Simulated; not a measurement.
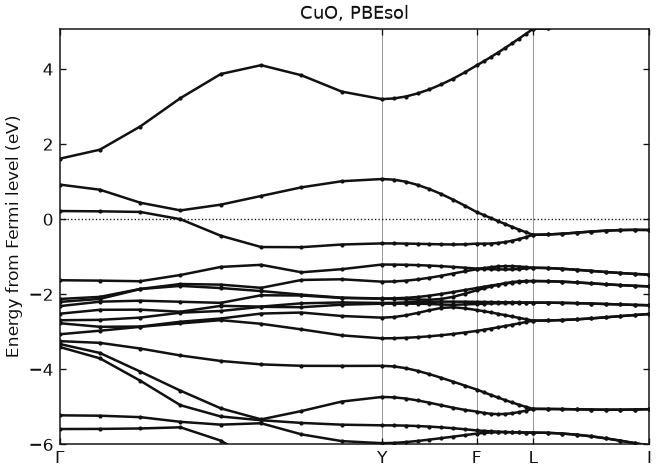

Write a caption that states what the plot shows.

Band structure of CuO, space group Cc (No. 9), 4 atoms in the primitive cell (a = 2.90 Å, b = 2.90 Å, c = 5.13 Å, α = 97.78°, β = 97.78°, γ = 72.32°). Method: PBEsol, PAW data sets made for the crystal, no spin polarisation, no spin-orbit coupling, 10×10×5 k mesh, Fermi-Dirac smearing of 0.05 eV. Energies are counted from the Fermi level.

A metal: 2 bands cross the Fermi level along this path. Bands cross the Fermi level on Γ–Y and F–L, and not on Y–F and L–I. At Y the nearest levels lie 0.64 eV below and 1.07 eV above the Fermi level.

The run has no spin polarisation, though such a crystal can be magnetic. Semilocal functionals often make such compounds metallic where correlation or magnetic order opens a gap, which also shifts bond lengths. The k mesh is thin for a metal, so its Fermi level is uncertain. Bands are joined in order of energy, so crossings between the computed points show as kinks or gaps. In reduced coordinates of the cell that was run, Y is (−0.5, −0.5, 0), F is (−0.525, −0.525, 0.326), L is (−0.5, −0.5, 0.5) and I is (−0.634, −0.366, 0.5).

Time and hardware: the PBEsol band structure behind this (4 atoms in its input) took 98 s on 2 threads of Intel Xeon at 2.5 GHz (Skylake/Cascade Lake), with a peak memory of 1.3 GiB. Launch command: `dft run input.yaml --threads 2 --pin off --max-ram 8192MiB --backend cpu --events-out ev --progress --plain --runs-dir out`. The host was shared with other jobs. The program was a development build.
